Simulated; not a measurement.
```
Te Pd
1.0
     4.19812    0.00000    0.00000
    -2.09906    3.63568    0.00000
     0.00000    0.00000    5.67358
Te Pd
2 2
Direct
  0.33333 0.66667 0.25000
  0.66667 0.33333 0.75000
  0.00000 0.00000 0.00000
  0.00000 0.00000 0.50000
```

Space group P6₃/mmc; changed on purpose from its base cell (volume × 1.03, shape and atoms relaxed); computed pressure about −3 GPa in this cell.

Theory: DFT PBEsol, scalar-relativistic, plane waves, PAW.

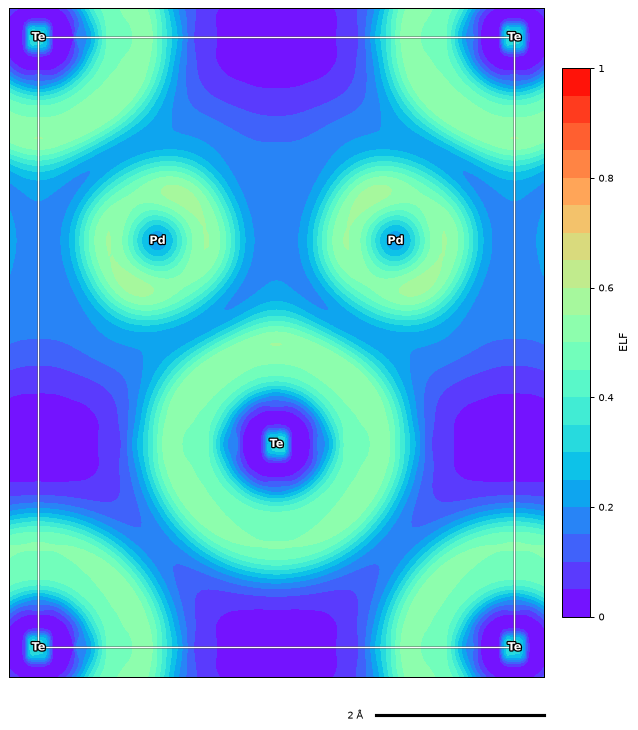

TePd. ELF on the (110) plane of the conventional cell.

Question: Read the bonding off the picture.

Answer: The section cuts through Te and Pd sites. Te–Pd (2.81 Å): the ELF is about 0.40 at the midpoint and 0.20 at its lowest between the atoms; no shared electron pair shows on this line. The features right at Pd lie inside the PAW spheres, where the map follows smoothed inner orbitals and isn't to be read closely.

Question: Does the calculation give a band gap?

Answer: It has no gap at the Fermi level in this calculation; for some compounds with open d or f shells that is a failure of the functional, or of the magnetic order tried, and not a property.

Timing: the PBEsol fixed-volume relaxation behind this (4 atoms in its input) took 34 s of wall time on one thread of Intel Xeon Platinum 8259CL (Skylake/Cascade Lake), with a peak memory of 0.59 GiB. The host was shared, so the time is rough. The program was a development build.
